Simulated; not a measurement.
**Energy of ZnSe along a shift of atoms along one path**

System: ZnSe (4 atoms in the cell).
Method: DFT PBEsol, scalar-relativistic, plane waves, PAW, no spin polarisation.

The 6 runs differ only in the geometry, by a shift of atoms along one path in a fixed cell. The shift s is measured from run 4: Zn2 moves along the Cartesian direction (0.00, 1.00, 0.00), and Zn1, Se3 and Se4 with it in fixed proportion. The structure derives from a Materials Project entry.

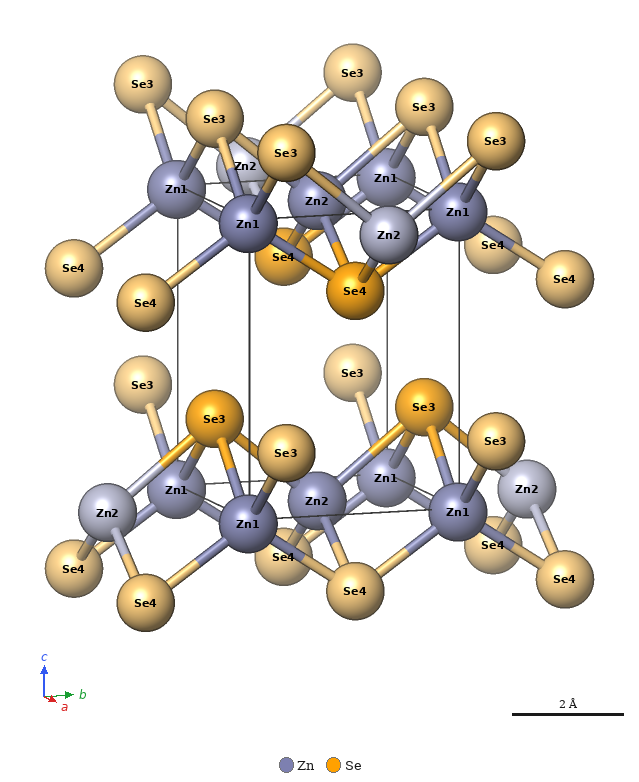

Figure 1. The structure of run 4 (ball-and-stick view of the cell of the calculation, set on other vectors, seen slightly off an axis; neighbours outside the cell are drawn fainter; atoms are numbered from 1 in the order of the input).

**Input of run 4**
```yaml
crystal:
  lattice:
    - [4.0259492909, 0.0, 0.0]
    - [0.0, 4.0259492909, 0.0]
    - [0.0, 0.0, 5.5294047555]
  atoms:
    - { symbol: Zn, position: [0.0, -0.0171884927, -0.0153361897] }
    - { symbol: Zn, position: [0.5, 0.4828115073, -0.0153361897] }
    - { symbol: Se, position: [0.0, 0.5142303333, 0.280841761] }
    - { symbol: Se, position: [0.5, 0.0142303333, 0.7445518666] }
basis:
  ecutwfc: 520.0
kpoints:
  mp_grid: { grid: [8, 8, 6] }
hamiltonian:
  xc: pbesol
scf:
  occupations: { method: gaussian, width: 0.05 }
output:
  forces: true
  stress: true
  eigenvalues: true
```

Command:
```bash
dft run input.yaml --threads 2 --pin off --max-ram 4096MiB --backend cpu --events-out ev --progress --plain --runs-dir out
```

Run 2 differs from it as follows:
```diff
-    - { symbol: Zn, position: [0.0, -0.0171884927, -0.0153361897] }
-    - { symbol: Zn, position: [0.5, 0.4828115073, -0.0153361897] }
-    - { symbol: Se, position: [0.0, 0.5142303333, 0.280841761] }
-    - { symbol: Se, position: [0.5, 0.0142303333, 0.7445518666] }
+    - { symbol: Zn, position: [0.0, -0.0343769854, -0.0153361897] }
+    - { symbol: Zn, position: [0.5, 0.4656230146, -0.0153361897] }
+    - { symbol: Se, position: [0.0, 0.5284606666, 0.280841761] }
+    - { symbol: Se, position: [0.5, 0.0284606666, 0.7445518666] }
```

**Results, with one run withheld**

| run | shift s of Zn2 (Å) | free energy per atom, from the lowest run given (meV) | pressure (GPa) | gap on the mesh (eV) | force along the path (eV/Å) |
| --- | --- | --- | --- | --- | --- |
| 1 | −0.1038 | 96.25 | 3.21 | 1.38 | 4.970 |
| 2 | −0.0692 | ? | ? | ? | ? |
| 3 | −0.0346 | 32.04 | 1.46 | 1.48 | 2.584 |
| 4 | 0.0000 | 13.87 | 0.93 | 1.50 | 1.638 |
| 5 | 0.0346 | 3.41 | 0.61 | 1.52 | 0.793 |
| 6 | 0.0692 | 0.00 | 0.51 | 1.52 | 0.000 |

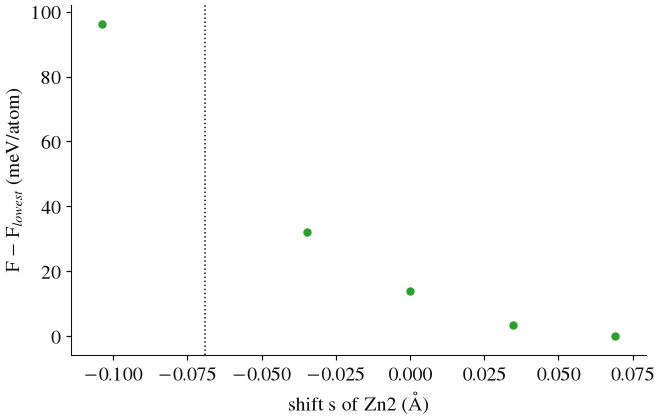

Figure 2. Free energy per atom of the runs given; the dotted line marks run 2.

Estimate the energy of run 2 from the others.

A cubic polynomial in the coordinate, fitted to the 5 runs given, misses them by at most 0.06 meV per atom. With x = s + 0.0069, it reads F = 16.792 − 454.79 x + 3380 x² − 4010.7 x³ (meV per atom). At run 2 it gives 59.21 meV per atom, and the run itself gives 59.00. The slope of the fit gives a force −dF/ds of 3.691 eV/Å along the path (summed over the atoms that move), and the printed forces give 3.679 eV/Å. The fit has no minimum inside this range. The gap on the mesh goes, without turning, from 1.38 eV in run 1 to 1.52 eV in run 6; run 2 has 1.43 eV. These are gaps of this functional on this mesh, which can miss the band edges; they aren't the measured gap.

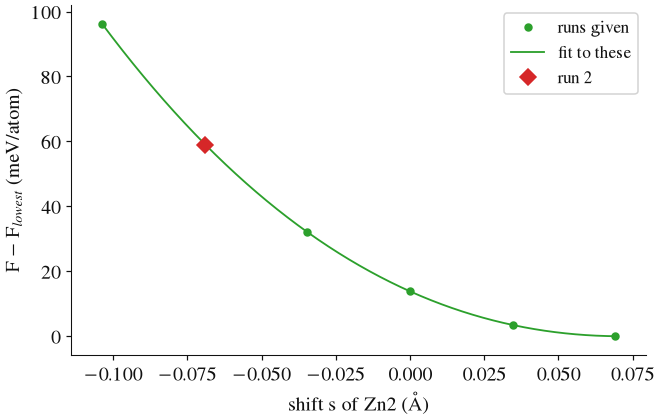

Figure 3. The fit and the withheld run.

**Output, shortened to warnings, some set-up lines, iterations and results (run 2)**
```
Basis set: ecut = 520 eV, 2437 PW (Γ), exchange–correlation on 60×60×90 points (8 copies of the dense FFT grid, shifted against one another)
Symmetry: 2 space group operations
k-points: 130 of 384 (time reversal used)
Initial density: superposition of atomic densities (neutral atoms: chi_scale 0, normalization atom), corrected by the library's trained network
[...]
SCF iter   1: F=—  HF=-17411.835972 eV  |F-HF|=—  |Δ(HF+E_count)|=         —  Δρ=2.77e-3  dr2=6.21e-3  ethr=1.77e-3  ⟨swp⟩=6.3  Hψ=19364  notcnv=0
SCF iter   2: F=—  HF=-17411.833629 eV  |F-HF|=—  |Δ(HF+E_count)|=   2.34e-3  Δρ=1.40e-3  dr2=2.33e-3  ethr=1.11e-5  ⟨swp⟩=2.0  Hψ=8987  notcnv=0  defer=188
SCF iter   3: F=—  HF=-17411.833353 eV  |F-HF|=—  |Δ(HF+E_count)|=   2.76e-4  Δρ=8.18e-4  dr2=6.77e-4  ethr=4.15e-6  ⟨swp⟩=2.0  Hψ=6278  notcnv=0  defer=77
SCF iter   4: F=—  HF=-17411.833383 eV  |F-HF|=—  |Δ(HF+E_count)|=   2.98e-5  Δρ=2.72e-4  dr2=8.64e-5  ethr=1.21e-6  ⟨swp⟩=2.0  Hψ=6281  notcnv=0  defer=77
SCF iter   5: F=—  HF=-17411.833422 eV  |F-HF|=—  |Δ(HF+E_count)|=   3.93e-5  Δρ=1.07e-4  dr2=2.00e-5  ethr=1.54e-7  ⟨swp⟩=3.0  Hψ=6515  notcnv=0  defer=77
SCF iter   6: F=—  HF=-17411.833439 eV  |F-HF|=—  |Δ(HF+E_count)|=   1.67e-5  Δρ=2.92e-5  dr2=9.85e-7  ethr=3.57e-8  ⟨swp⟩=2.1  Hψ=6462  notcnv=0  defer=77
SCF iter   7: F=—  HF=-17411.833440 eV  |F-HF|=—  |Δ(HF+E_count)|=   1.16e-6  Δρ=1.72e-5  dr2=2.81e-7  ethr=1.76e-9  ⟨swp⟩=2.0  Hψ=7839  notcnv=0  defer=77
SCF iter   8: F=-17411.833440 eV  HF=-17411.833440 eV  |F-HF|=3.25e-8  |Δ(HF+E_count)|=   1.12e-7  Δρ=8.71e-6  dr2=5.18e-8  ethr=1.79e-10  ⟨swp⟩=7.8  Hψ=20247  notcnv=0
SCF 1 converged in 8 iterations: F = -17411.833440 eV  dr2 = 5.18e-8
SCF converged after 8 iterations
Free energy (F): -17411.833440 eV
Harris-Foulkes:  -17411.833440 eV  (|F-HF|=3.25e-8)
Internal energy: -17411.833440 eV  (E = F + TS)
E sigma→0 (E₀):  -17411.833440 eV
Fermi energy:    7.701377 eV
--- Per-component energies (eV) ---
  E_band       = -771.445700
  E_kinetic    = 500.600808
  E_local      = -9134.706351  (includes V_loc(G=0)·N_el)
  E_nonlocal   = 46.506865
  E_hartree    = 4237.696566
  E_xc         = -478.607401
  E_vxc        = -301.901332  (∫ρ·V_xc dr)
  E_paw        = -7317.763470  (= ΣΔE_a)
  E_vpaw       = -357.338996  (= ΣTr[D̂ρ^β])
  E_aug_tail   = -0.000368  (compensation charges beyond the density's cutoff)
  E_ewald      = -5269.171698
  E_core_change = 3.611611  (= ΣΔE_core)
  E_smearing   = -0.000000  (= −TS)
  E_closure    = -0.000000  (closes the sum)
  Σ components = -17411.833440   (vs F -17411.833440, Δ=0.00e0)
--- Forces (eV/Å), atoms counted from 1 ---
  atom   1  Zn     0.00000000     0.29403563     0.82318747
  atom   2  Zn     0.00000000     1.71865891     1.99036841
  atom   3  Se     0.00000000    -0.46316800    -0.89353455
  atom   4  Se     0.00000000    -1.54951686    -1.91998762
  max |Σ_I F_I| component: 3.37e-5 eV/Å
--- Stress (GPa, compression-positive) ---
        0.146929       0.000000       0.000000
        0.000000       4.640763       2.361977
        0.000000       2.361977       1.854217
  P = ⅓ Tr σ = 2.2140 GPa (22.140 kbar)
```

Time and hardware: 6 timed runs behind this (PBEsol single point; inputs of 4 atoms) needed 5.2 to 11 s of wall time each (median 11 s), on 2 threads of Intel Xeon 6975P-C (Granite Rapids). The hosts were shared, and the program was a development build.
